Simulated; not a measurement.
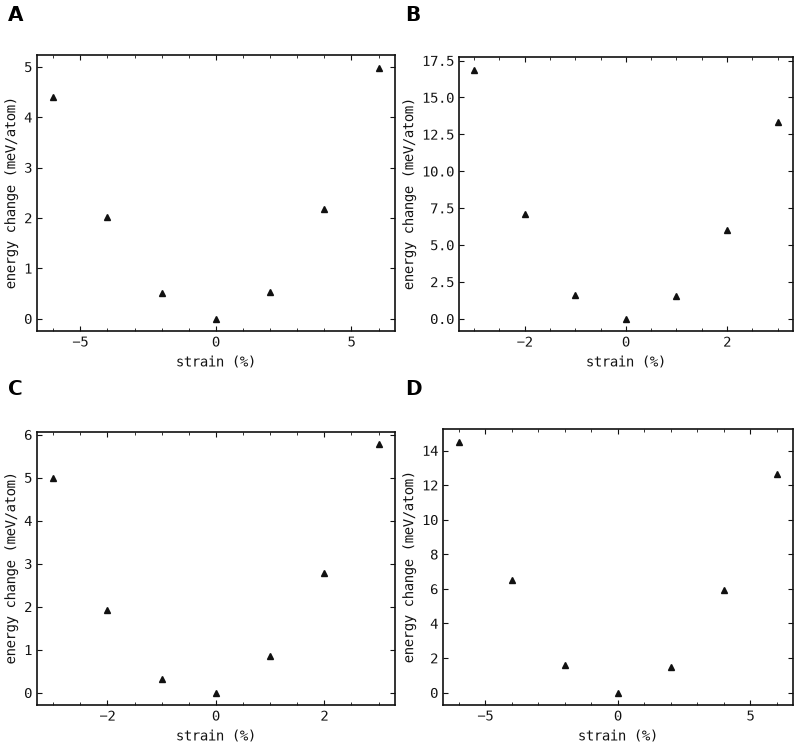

Each panel shows the energy change against strain for one of these solids: AgB₂, P6/mmm (No. 191), 10.3 Å³/atom, strain kind uniaxial c; CaPb₃, Pm-3m (No. 221), 28.7 Å³/atom, strain kind uniaxial c; SrC₂, C2/c (No. 15), 18.7 Å³/atom, strain kind uniaxial c; Ta₂Si, I4/mcm (No. 140), 15.8 Å³/atom, strain kind clamped c.

Computed with an electronic-structure code: energy, stress and cell of a relaxed crystal along a series of strains, atoms and what the cell freedom names relaxed within the symmetry; stress is positive in compression; plane waves with PAW datasets, Γ-centred k mesh; energies extrapolated to zero smearing. Level: PBEsol, no spin polarisation.

Q: Which panel belongs to which solid?

A: A is SrC₂ (energy change from 0.00 meV/atom to 4.98 meV/atom); B is Ta₂Si (energy change from 0.00 meV/atom to 16.89 meV/atom); C is AgB₂ (energy change from 0.00 meV/atom to 5.78 meV/atom); D is CaPb₃ (energy change from 0.00 meV/atom to 14.50 meV/atom).

For AgB₂, limits of the calculation: given cell holds a small stress on this mesh.

Cost: 26 of the runs behind this (inputs of 3 to 12 atoms) needed 7.9 s to 5.5 min of wall time each (median 2.4 min), on one thread of various Arm Neoverse and Intel Xeon processors. The hosts were shared, and the program was a development build.
